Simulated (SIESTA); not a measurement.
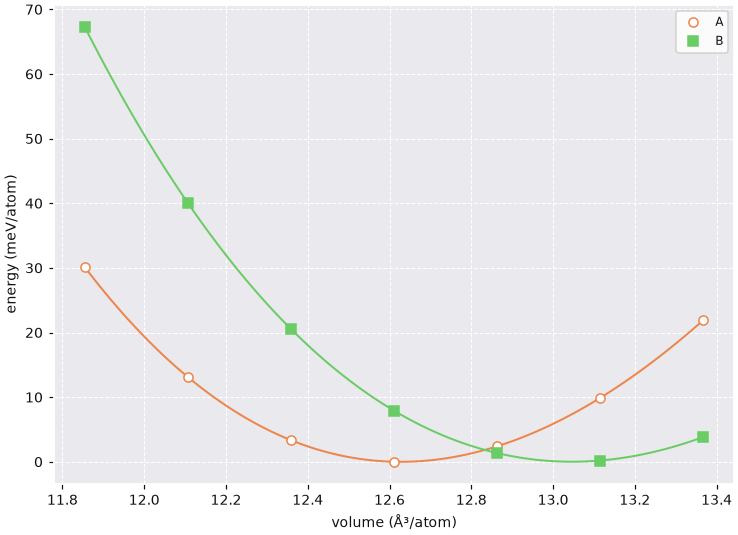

The figure compares two calculations of the energy against volume, each curve from its own zero. The first is for In₂O₃, space group R-3c (No. 167).

The cell holds 10 atoms.

Calculation (SIESTA 5.4.2): DFT in numerical atomic orbitals with pseudopotentials, no spin polarisation; energies at scaled volumes of the given cell, shape and fractions fixed, counted from the fit's minimum, third-order Birch-Murnaghan fit. Level: LDA.

```
         setting                                                                     value
          k mesh                                                                     4×4×4
     occupations                                                               Fermi–Dirac
  smearing width                                                                   0.05 eV
      potentials  PseudoDojo 0.4 standard, converted to PSML, two zetas on semicore shells
program settings                                             basis DZP, mesh cutoff 800 Ry
```

In the second, the level changes from LDA to PBEsol.

**Which of A and B is the second calculation, and what did the change do?**

B. The equilibrium volume rises from 12.63 to 13.05 Å³/atom (+3.3 %) and the bulk modulus falls from 181 to 163 GPa (−10 %).

For both, limits of the calculation: mulliken charges of long orbitals; the atomic fractions, and in a volume scan the shape, are frozen while scaling, which makes layered, chain and framework solids too stiff.

V0 and the bulk modulus come from third-order Birch–Murnaghan fits.

Wall time of the runs with 10 atoms in the input: LDA single point (7 runs), 6.3 to 8.3 min each; PBEsol single point (7 runs), 6.4 to 8.4 min each; LDA equation of state, 50 min; PBEsol equation of state, 51 min. They ran on one thread of Arm Neoverse V1. The times give a sense of scale, and aren't a controlled comparison. The hosts were shared, so the times are rough.
